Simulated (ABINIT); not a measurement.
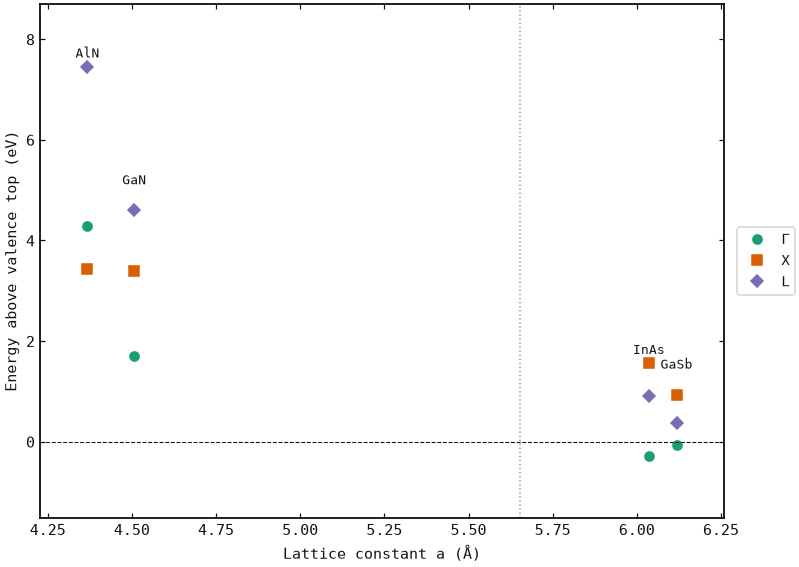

Lowest conduction level at each named k point, counted from the valence-band top at Γ, for five zincblende crystals against the lattice constant, each in its database cell. A negative value at Γ means that the s-like level, then filled, lies under the p-like triplet: the bands are inverted and there is no gap. All by ABINIT with BP86, without spin-orbit coupling, no moments; potentials: PseudoDojo NC SR PBE v0.4.1 standard (AlN); JTH PAW PBE v2.0 (GaN, GaAs, InAs and GaSb).

| compound | a (Å) | k mesh | Γ (eV) | X (eV) | L (eV) |
| --- | --- | --- | --- | --- | --- |
| AlN | 4.368 | 10×10×10 | 4.29 | 3.44 | 7.46 |
| GaN | 4.507 | 10×10×10 | 1.71 | 3.40 | 4.60 |
| InAs | 6.036 | 8×8×8 | −0.28 | 1.56 | 0.91 |
| GaSb | 6.118 | 8×8×8 | −0.07 | 0.94 | 0.38 |

Q: GaAs (a = 5.654 Å, dotted line) is left out. Estimate its value at Γ.

A: A straight line through the other values at Γ gives 0.62 eV. The run gives 0.42 eV at Γ, 1.50 eV at X and 0.97 eV at L, so the line misses by 0.20 eV: a straight line in the lattice constant doesn't capture this level.

Q: With the valence top at Γ, which of these have their lowest conduction level there too?

A: GaN and GaAs (direct among these points); AlN has it at X. InAs and GaSb are inverted, with no gap.

Spin-orbit coupling is left out, which matters for Sb, In and As. GaN, GaAs, InAs and GaSb: the PAW data sets were made with another functional. LDA, GGA and most meta-GGA functionals understate gaps. AlN: the potentials were made for another functional. The usual form of AlN is wurtzite. The usual form of GaN is wurtzite. Measured InAs has a positive gap at its own volume; this functional understates it. Measured GaSb has a positive gap at its own volume; this functional understates it. The cells aren't all at rest for this functional, so they lie at different pressures.

Timing: 5 timed runs behind this (BP86 band structure; inputs of 2 atoms) took 39 s to 1.8 min of wall time each (median 85 s), on one thread of various Arm Neoverse and Intel Xeon processors. Launch command: `abinit run.abi > log 2>&1`. The hosts were shared with other jobs, which can slow a run.
